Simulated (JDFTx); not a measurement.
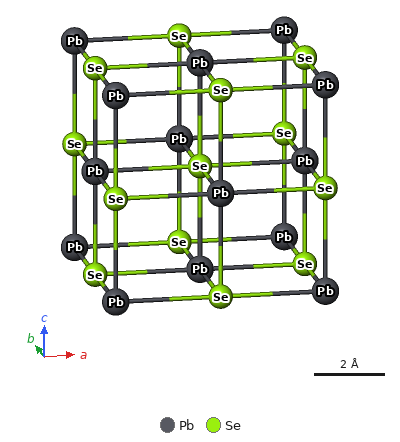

*The structure as given in the input (ball-and-stick view of the cell 4 times as large as that of the calculation, set on its symmetry axes, seen slightly off an axis). An atom can appear more than once, as a periodic image.*

Near neighbours in the periodic cell (some may lie outside the picture): Pb has 6 Se at 3.06 Å; Se has 6 Pb at 3.06 Å.

**PbSe: band-structure run**

- system: PbSe (Fm-3m, 2 atoms in the cell)
- method: Kohn-Sham DFT of a periodic cell, LDA, PseudoDojo-SR-LDA-0.4.1-standard, no spin polarisation (JDFTx 1.7.0 (patched build))

The structure derives from an entry of the Crystallography Open Database.

**Input file**
```
include PbSe.lattice
coords-type Lattice
include PbSe.ionpos

ion-species pseudo/Pb.upf
ion-species pseudo/Se.upf
elec-cutoff 43 344
elec-ex-corr lda-PW
elec-smearing Fermi 0.0018374661
elec-n-bands 22
electronic-minimize nIterations 30 energyDiffThreshold 1e-06
davidson-band-ratio 1.3
forces-output-coords Cartesian
include path.kpoints
symmetries none
fix-electron-density run.$VAR

dump-name bands.$VAR
dump End Ecomponents EigStats BandEigs Kpoints Forces
```

**File PbSe.lattice**
```
lattice \
    0.0000000000     5.7837902633     5.7837902633 \
    5.7837902633     0.0000000000     5.7837902633 \
    5.7837902633     5.7837902633     0.0000000000
```

**File PbSe.ionpos**
```
ion Pb     0.0000000000     0.0000000000     0.0000000000 1
ion Se     0.5000000000     0.5000000000     0.5000000000 1
```

**File path.kpoints**
```
kpoint +0.0000000000 +0.0000000000 +0.0000000000 0.020000000000
kpoint +0.0714285714 +0.0000000000 +0.0714285714 0.020000000000
kpoint +0.1428571429 +0.0000000000 +0.1428571429 0.020000000000
kpoint +0.2142857143 +0.0000000000 +0.2142857143 0.020000000000
kpoint +0.2857142857 +0.0000000000 +0.2857142857 0.020000000000
kpoint +0.3571428571 +0.0000000000 +0.3571428571 0.020000000000
kpoint +0.4285714286 +0.0000000000 +0.4285714286 0.020000000000
kpoint +0.5000000000 +0.0000000000 +0.5000000000 0.020000000000
kpoint +0.5000000000 +0.0833333333 +0.5833333333 0.020000000000
kpoint +0.5000000000 +0.1666666667 +0.6666666667 0.020000000000
kpoint +0.5000000000 +0.2500000000 +0.7500000000 0.020000000000
kpoint +0.4375000000 +0.3125000000 +0.7500000000 0.020000000000
kpoint +0.3750000000 +0.3750000000 +0.7500000000 0.020000000000
kpoint +0.3281250000 +0.3281250000 +0.6562500000 0.020000000000
kpoint +0.2812500000 +0.2812500000 +0.5625000000 0.020000000000
kpoint +0.2343750000 +0.2343750000 +0.4687500000 0.020000000000
kpoint +0.1875000000 +0.1875000000 +0.3750000000 0.020000000000
kpoint +0.1406250000 +0.1406250000 +0.2812500000 0.020000000000
kpoint +0.0937500000 +0.0937500000 +0.1875000000 0.020000000000
kpoint +0.0468750000 +0.0468750000 +0.0937500000 0.020000000000
kpoint +0.0000000000 +0.0000000000 +0.0000000000 0.020000000000
kpoint +0.0833333333 +0.0833333333 +0.0833333333 0.020000000000
kpoint +0.1666666667 +0.1666666667 +0.1666666667 0.020000000000
kpoint +0.2500000000 +0.2500000000 +0.2500000000 0.020000000000
kpoint +0.3333333333 +0.3333333333 +0.3333333333 0.020000000000
kpoint +0.4166666667 +0.4166666667 +0.4166666667 0.020000000000
kpoint +0.5000000000 +0.5000000000 +0.5000000000 0.020000000000
kpoint +0.5250000000 +0.4500000000 +0.5250000000 0.020000000000
kpoint +0.5500000000 +0.4000000000 +0.5500000000 0.020000000000
kpoint +0.5750000000 +0.3500000000 +0.5750000000 0.020000000000
kpoint +0.6000000000 +0.3000000000 +0.6000000000 0.020000000000
kpoint +0.6250000000 +0.2500000000 +0.6250000000 0.020000000000
kpoint +0.5625000000 +0.2500000000 +0.6875000000 0.020000000000
kpoint +0.5000000000 +0.2500000000 +0.7500000000 0.020000000000
kpoint +0.5000000000 +0.2916666667 +0.7083333333 0.020000000000
kpoint +0.5000000000 +0.3333333333 +0.6666666667 0.020000000000
kpoint +0.5000000000 +0.3750000000 +0.6250000000 0.020000000000
kpoint +0.5000000000 +0.4166666667 +0.5833333333 0.020000000000
kpoint +0.5000000000 +0.4583333333 +0.5416666667 0.020000000000
kpoint +0.5000000000 +0.5000000000 +0.5000000000 0.020000000000
kpoint +0.4791666667 +0.4791666667 +0.5416666667 0.020000000000
kpoint +0.4583333333 +0.4583333333 +0.5833333333 0.020000000000
kpoint +0.4375000000 +0.4375000000 +0.6250000000 0.020000000000
kpoint +0.4166666667 +0.4166666667 +0.6666666667 0.020000000000
kpoint +0.3958333333 +0.3958333333 +0.7083333333 0.020000000000
kpoint +0.3750000000 +0.3750000000 +0.7500000000 0.020000000000
kpoint +0.6250000000 +0.2500000000 +0.6250000000 0.020000000000
kpoint +0.5833333333 +0.1666666667 +0.5833333333 0.020000000000
kpoint +0.5416666667 +0.0833333333 +0.5416666667 0.020000000000
kpoint +0.5000000000 +0.0000000000 +0.5000000000 0.020000000000
```

Launched with:
```bash
jdftx -c 1 -i bands.in -o bands.out
```

**Output**
```
*************** JDFTx 1.7.0 (patched build) ***************

Input parsed successfully to the following command list (including defaults):
[... the input with its defaults ...]

---------- Initializing the Grid ----------
R =
[            0      5.78379      5.78379  ]
[      5.78379            0      5.78379  ]
[      5.78379      5.78379            0  ]
unit cell volume = 386.961
G =
[  -0.543172   0.543172   0.543172  ]
[   0.543172  -0.543172   0.543172  ]
[   0.543172   0.543172  -0.543172  ]
Minimum fftbox size, Smin = [  72  72  72  ]
Chosen fftbox size, S = [  72  72  72  ]

---------- Initializing tighter grid for wavefunction operations ----------
R =
[            0      5.78379      5.78379  ]
[      5.78379            0      5.78379  ]
[      5.78379      5.78379            0  ]
unit cell volume = 386.961
G =
[  -0.543172   0.543172   0.543172  ]
[   0.543172  -0.543172   0.543172  ]
[   0.543172   0.543172  -0.543172  ]
Minimum fftbox size, Smin = [  52  52  52  ]
Chosen fftbox size, S = [  54  54  54  ]

---------- Exchange Correlation functional ----------
Initalized Slater LDA exchange.
Initalized Perdew-Wang LDA correlation.

---------- Setting up pseudopotentials ----------
Width of ionic core gaussian charges (only for fluid interactions / plotting) set to 0

Reading pseudopotential file 'pseudo/Pb.upf':
  'Pb' pseudopotential, 'SLA  PW   NOGX NOGC' functional
  Generated using ONCVPSP code by D. R. Hamann
  14 valence electrons, 3 orbitals, 6 projectors, 1001 radial grid points, with lMax = 2
    5D    l: 2   occupation: 10.0   eigenvalue: -0.782505
    6S    l: 0   occupation:  2.0   eigenvalue: -0.452800
    6P    l: 1   occupation:  2.0   eigenvalue: -0.136146
  Core radius for overlap checks: 2.30 bohrs.

Reading pseudopotential file 'pseudo/Se.upf':
  'Se' pseudopotential, 'SLA  PW   NOGX NOGC' functional
  Generated using ONCVPSP code by D. R. Hamann
  16 valence electrons, 3 orbitals, 6 projectors, 1001 radial grid points, with lMax = 2
    3D    l: 2   occupation: 10.0   eigenvalue: -1.961952
    4S    l: 0   occupation:  2.0   eigenvalue: -0.642496
    4P    l: 1   occupation:  4.0   eigenvalue: -0.244581
  Core radius for overlap checks: 1.82 bohrs.

Initialized 2 species with 2 total atoms.

Folded 50 k-points by 1x1x1 to 50 k-points.

---------- Setting up k-points, bands, fillings ----------
No reducable k-points.
Computing the number of bands and number of electrons
Calculating initial fillings.
nElectrons:  30.000000   nBands: 22   nStates: 50

----- Setting up reduced wavefunction bases (one per k-point) -----
average nbasis = 5205.560 , ideal nbasis = 5211.519

---------- Setting up ewald sum ----------
Optimum gaussian width for ewald sums = 2.626897 bohr.
Real space sum over 1331 unit cells with max indices [  5  5  5  ]
Reciprocal space sum over 2197 terms with max indices [  6  6  6  ]

---------- Allocating electronic variables ----------
Reading n from file 'run.n' ... done
Initializing wave functions:  linear combination of atomic orbitals
Note: number of bands (22) exceeds available atomic orbitals (18)

----------- Band structure minimization -------------
Minimization will be done independently for each quantum number.

---- Minimization of quantum number:     0  [ +0.0000000 +0.0000000 +0.0000000 ]  0.040000000 ----
BandDavidson: Iter:   0  Eband: -0.117735970791403
BandDavidson: Iter:   1  Eband: -0.145459022939026  dEband: -2.772305e-02
BandDavidson: Iter:   2  Eband: -0.151150245924747  dEband: -5.691223e-03
BandDavidson: Iter:   3  Eband: -0.151935245006581  dEband: -7.849991e-04
[... 715 lines of inner loops ...]
BandDavidson: Iter:   9  Eband: -0.138517011292925  dEband: -2.062605e-06
BandDavidson: Iter:  10  Eband: -0.138517861694331  dEband: -8.504014e-07
BandDavidson: Converged (dEband<1.000000e-06)
	FillingsUpdate:  mu: +0.338785206  nElectrons: 30.000000
WARNING: these k-points are no uniform mesh, so that mu and the fillings of partly filled bands are only those of these points: take mu from the calculation that made the density or potential.

Dumping 'bands.eigStats' ...
	eMin: -1.405938 at state 7 ( [ +0.500000 +0.000000 +0.500000 ] spin 0 )
	HOMO: +0.335264 at state 39 ( [ +0.500000 +0.500000 +0.500000 ] spin 0 )
	mu  : +0.338785
	LUMO: +0.342306 at state 26 ( [ +0.500000 +0.500000 +0.500000 ] spin 0 )
	eMax: +0.806367 at state 9 ( [ +0.500000 +0.166667 -0.333333 ] spin 0 )
	HOMO-LUMO gap: +0.007042
	Optical gap  : +0.007042 at state 26 ( [ +0.500000 +0.500000 +0.500000 ] spin 0 )
Done!
```

**Summary**

| quantity | value |
| --- | --- |
| outcome | converged |
| space group (tolerance 0.01 Å) | Fm-3m (225) |
| electrons treated | 30 |
| Fermi energy | 9.219 eV |
| gap on the band path | 0.19 eV |
| hardware | 1 thread of Arm Neoverse V1, 24 GiB of memory available, shared host |
| wall time | 80 s |
| peak memory | 0.16 GiB |

**Notes**

Spin–orbit coupling is left out, which matters for Pb.
